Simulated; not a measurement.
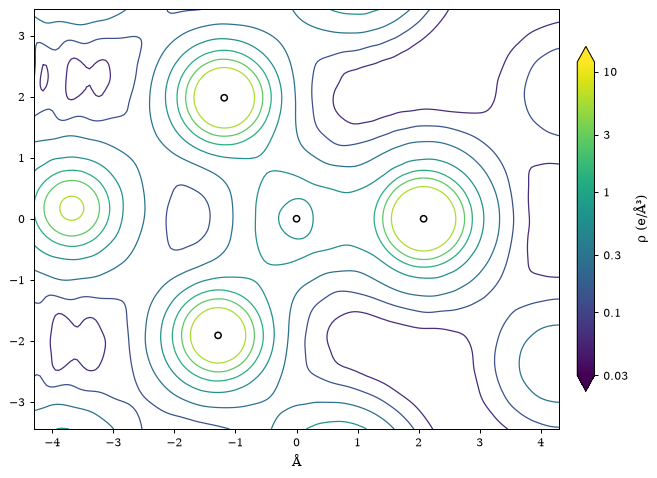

A point defect in GeSb4Te7, in a 48-site supercell (relaxed): valence pseudo-density, on a plane through the defect site (centre) and two of its neighbours; periodic copies of the defect may show near the edges. Circles mark nuclei.

Host space group P-3m1; k mesh 3×3×1, Gaussian smearing of 0.05 eV; spin-polarised. The whole host distorts in the relaxation (its database cell isn't a minimum at this level), so more than the defect changes. The host cell comes from a database of computed structures, not from a measurement. Periodic copies of the defect are only 8.6 Å apart, so its states may overlap. The defect started at one place with small seeded moments; other sites and spin states weren't tried.

All numbers below come from an electronic-structure code, DFT PBE, scalar-relativistic, plane waves, PAW.

Question: Which defect is it: interstitial B, a tellurium vacancy or an antimony vacancy?

Answer: Interstitial B: the cell holds an extra atom off the host sites. Counted by group (filled d shells left out), the cell holds 3 valence electrons more than the perfect one, and no moment. The electron count is odd, yet no moment remains: both spins share partly filled bands (by smearing, or filled at some k-points only), which isn't shown to be the ground state.

Run times: 14 min (neutral defect) and 61 s (perfect supercell), on 8 threads of Arm Neoverse N1 (shared host).
